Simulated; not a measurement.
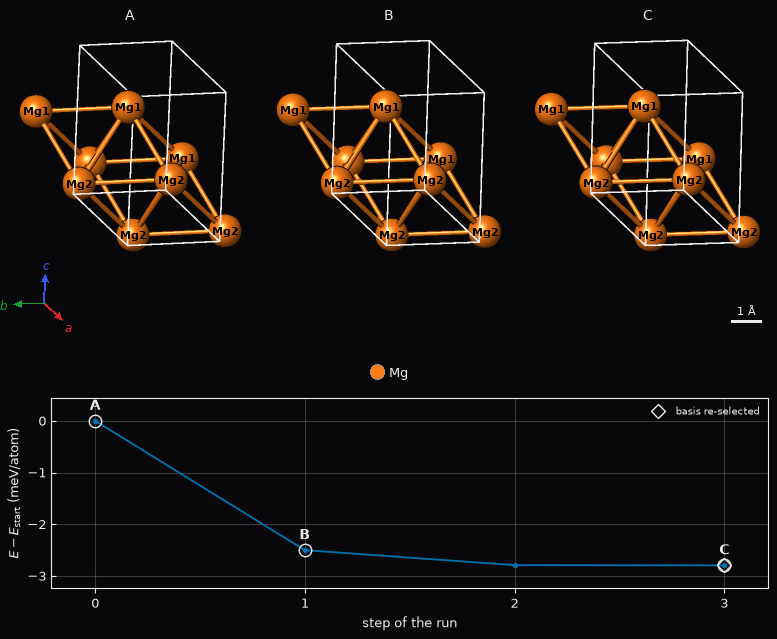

Frames of a relaxation of solid Mg (set up in C2/m), marked on the history of the run. Style: ball-and-stick. Shown: the reduced cell, repeated 2 × 2 × 1 with one cell outlined, from a free direction. Lengths and directions refer to the drawn axes.

Case: 4 of 4 Li taken out, relaxed.

Computed with DFT PBE, scalar-relativistic, plane waves, PAW. Settings: plane-wave cutoff 420 eV; k-point mesh 14 × 14 × 8; occupations gaussian; smearing width 0.1 eV; no spin polarisation; cell and atoms relaxed; force threshold 0.025 eV/Å; at most 70 steps.

### Describe the path.

The energy falls by 2.8 meV per atom in 2 accepted moves (3 points after the start). Pressure: 0.39 GPa at the start and 0.01 GPa at the end. At 1 point the geometry stayed and the basis and grid were re-selected for the new cell (energy shift of less than 0.05 meV per atom at most each time). No atom moves by more than 0.005 Å relative to the cell. The drawn cell changes as follows: a = b 3.168 → 3.196 Å (+0.9 %), c 5.518 → 5.534 Å (+0.3 %), α 92.3° → 90.7°, β 104.7° → 106.1°, γ 119.3° → 120.0°; the volume changes by +1.0 %. Some distances before and after: Mg1–Mg2 3.126 → 3.178 Å, Mg1–Mg1 3.168 → 3.196 Å, Mg1–Mg2 (another image) 3.236 → 3.213 Å, Mg1–Mg1 (another image) 3.203 → 3.197 Å. The space group, which depends on the tolerance, stays C2/m (No. 12). Energy changes below include the shifts from bases selected anew. From step 0 to 1: volume +0.8 %, energy −2.5 meV per atom. From step 1 to 3: volume +0.2 %, energy −0.3 meV per atom.

Run time: the PBE cell relaxation behind this (2 atoms in its input) took 24 s of wall time on 2 threads of Arm Neoverse V1, with a peak memory of 0.51 GiB. The command was `dft run input.yaml --threads 2 --pin off --max-ram 5120MiB --backend cpu --events-out ev --progress --plain --runs-dir out`. The host was shared with other jobs. The program was a development build.
